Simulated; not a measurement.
AlSi₃₉ (cell charge +1, with a compensating background) (cell with a defect)

```yaml
crystal:
  lattice:
    - [-8.20514, 2.73505, -5.47009]
    - [8.20514, -2.73505, -5.47009]
    - [-2.73505, -8.20514, 5.47009]
  atoms:
    - { symbol: Al, position: [0.57500, 0.77500, 0.10000] }
    - { symbol: Si, position: [0.42410, 0.72459, 0.40127] }
    - { symbol: Si, position: [0.12291, 0.62464, 0.00059] }
    - { symbol: Si, position: [0.27446, 0.67732, 0.70008] }
    - { symbol: Si, position: [0.97352, 0.57374, 0.29783] }
    - { symbol: Si, position: [0.82500, 0.52500, 0.60000] }
    - { symbol: Si, position: [0.67268, 0.47276, 0.89714] }
    - { symbol: Si, position: [0.52405, 0.42232, 0.19941] }
    - { symbol: Si, position: [0.22332, 0.32283, 0.79873] }
    - { symbol: Si, position: [0.37431, 0.37648, 0.50021] }
    - { symbol: Si, position: [0.07500, 0.27500, 0.10000] }
    - { symbol: Si, position: [0.92768, 0.22709, 0.40173] }
    - { symbol: Si, position: [0.77626, 0.17409, 0.69979] }
    - { symbol: Si, position: [0.62541, 0.12668, 0.99951] }
    - { symbol: Si, position: [0.47562, 0.07554, 0.30286] }
    - { symbol: Si, position: [0.17591, 0.97569, 0.90217] }
    - { symbol: Si, position: [0.32500, 0.02500, 0.60000] }
    - { symbol: Si, position: [0.02717, 0.92590, 0.20049] }
    - { symbol: Si, position: [0.72536, 0.82595, 0.79827] }
    - { symbol: Si, position: [0.87724, 0.87438, 0.49992] }
    - { symbol: Si, position: [0.49727, 0.49134, 0.99699] }
    - { symbol: Si, position: [0.34968, 0.44967, 0.29921] }
    - { symbol: Si, position: [0.05046, 0.35048, 0.90079] }
    - { symbol: Si, position: [0.20189, 0.40346, 0.60255] }
    - { symbol: Si, position: [0.90033, 0.29954, 0.20001] }
    - { symbol: Si, position: [0.75144, 0.25034, 0.50092] }
    - { symbol: Si, position: [0.60101, 0.19958, 0.79853] }
    - { symbol: Si, position: [0.45066, 0.14811, 0.10157] }
    - { symbol: Si, position: [0.15042, 0.04896, 0.70143] }
    - { symbol: Si, position: [0.30104, 0.10248, 0.40147] }
    - { symbol: Si, position: [0.99952, 0.00032, 0.99999] }
    - { symbol: Si, position: [0.85866, 0.95565, 0.30593] }
    - { symbol: Si, position: [0.70091, 0.89934, 0.59745] }
    - { symbol: Si, position: [0.54972, 0.85273, 0.89407] }
    - { symbol: Si, position: [0.39435, 0.80028, 0.20301] }
    - { symbol: Si, position: [0.09966, 0.70058, 0.80110] }
    - { symbol: Si, position: [0.24752, 0.74899, 0.49857] }
    - { symbol: Si, position: [0.94654, 0.64909, 0.09843] }
    - { symbol: Si, position: [0.64942, 0.55051, 0.69908] }
    - { symbol: Si, position: [0.79949, 0.59856, 0.39890] }
```

Theory: DFT PBE, scalar-relativistic, plane waves, PAW.

In a PAW calculation such maps are meaningful between the atoms, not at the nuclei.

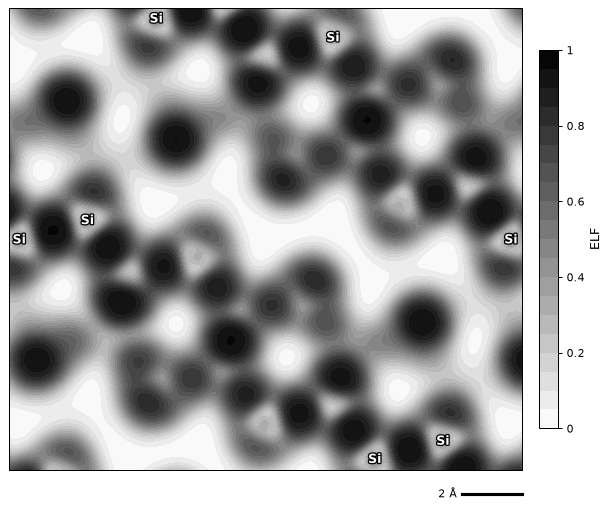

Figure 1. ELF on the (111) plane of the calculation cell.

**Describe what can be read from this map.**

- Atoms in the plane: Si.
- Atoms just off the plane (Si, 0.3 Å away) can leave unmarked features too.
- Si–Si (2.37 Å): the ELF peaks at about 0.95 between the atoms.

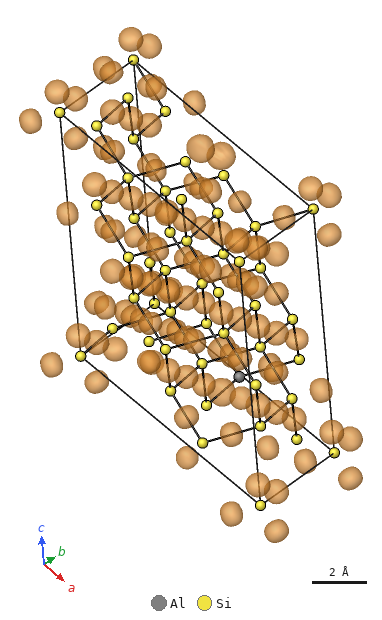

Figure 2. Isosurface of the ELF at 0.9 (orange), seen slightly off an axis. Core shells and regions of very low density are left out. Sticks mark near contacts.

**Describe the localisation domains.**

The ELF exceeds this value in four regions between bonded Al–Si atoms and 76 regions between bonded Si–Si atoms, counted in one cell of 40 atoms. Any copies at cell faces, edges or corners count once.


Si–Si (2.35 Å): the ELF peaks at about 0.95 between the atoms. Al–Si (2.44 Å): the ELF peaks at about 0.95 between the atoms.

**Metal or insulator at this level of theory?**

It has no gap at the Fermi level at this level of theory.

Run time: a run of the PBE relaxation behind this (40 atoms in its input) needed 32 s (wall time) on 4 threads of Arm Neoverse N1, with a peak memory of 2.4 GiB. Command: `dft run input.yaml --threads 4 --pin off --max-ram 10240MiB --backend cpu --events-out ev --progress --plain --runs-dir out`. The host was shared, and the program was a development build.
